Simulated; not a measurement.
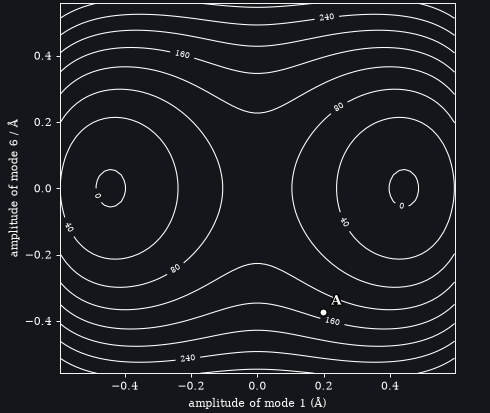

AgCl (Pm-3m, No. 221; 4 atoms in the cell). The energy is mapped over two normal modes frozen in (zone-centre modes of the 4-atom cell of this scan, which folds in the wave vector (0, 0, 1/2) of the primitive cell). Coordinates scanned: (1) amplitude of mode 1 (97i cm⁻¹), largest displacement; (2) amplitude of mode 6 (35 cm⁻¹), largest displacement. Nothing is relaxed (the cell and all other modes fixed). The grid has 7 × 7 points; 16 points were computed and 33 follow by symmetry. Points are written as (first, second). All energies are given in meV per cell relative to the lowest grid point. The band gap closes in part of the range. Computed with DFT PBEsol, scalar-relativistic, plane waves, PAW. Settings: cutoff 420 eV, k-mesh 10×10×6 in the order of the run's cell vectors, gaussian smearing 0.05 eV, no spin polarisation.

Drawn: contour lines labelled in meV, the point A. Between grid points the surface is interpolated.

**Is A at rest? If not, where is it pushed?**

A, at (0.198 Å, −0.372 Å), is not a stationary point. The computed force is 191 meV for each Å towards larger values of the first coordinate and 540 meV for each Å towards larger values of the second coordinate.

The run behind this (4 atoms in its input) took 9.2 min of wall time on one thread of Arm Neoverse N1. Command: `dft run input.yaml --threads 1 --pin off --max-ram 2048MiB --backend cpu --events-out ev --progress --plain --runs-dir out`. The host was shared, so the time is rough. The program was a development build.
